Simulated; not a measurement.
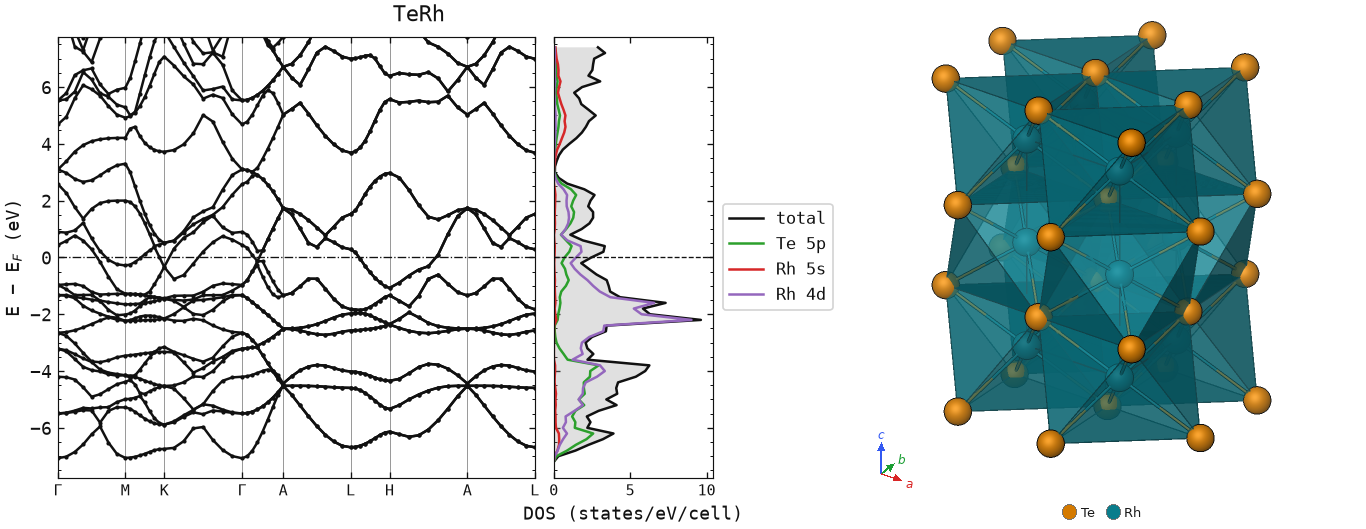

Describe the figure.

Band structure and density of states of TeRh, space group P6_3/mmc, 4 atoms in the cell, beside the structure. DFT, PBE, all-electron LAPW, scalar-relativistic, no spin polarisation, 10×10×6 k mesh, Fermi-Dirac smearing of 0.03 eV. Energies are counted from the Fermi level. The path runs straight from each named point to the next. The partial curves are projected on atomic shells; they sum to less than the total at higher energies, where shells without a projector contribute.

A metal: 2 bands cross the Fermi level along this path. At A the nearest levels lie 1.34 eV below and 1.73 eV above the Fermi level. The density of states at the Fermi level is about 2.5 per eV and cell (mean within 0.25 eV), or 0.63 per atom. By projected weight, the states within 0.3 eV of the Fermi level are Rh 4d (60 %) and Te 5p (30 %).

The cell is at 6 GPa in this functional.

The run behind this (4 atoms in its input) took 96 s (wall time) on one thread (processor not recorded). The program was a development build.
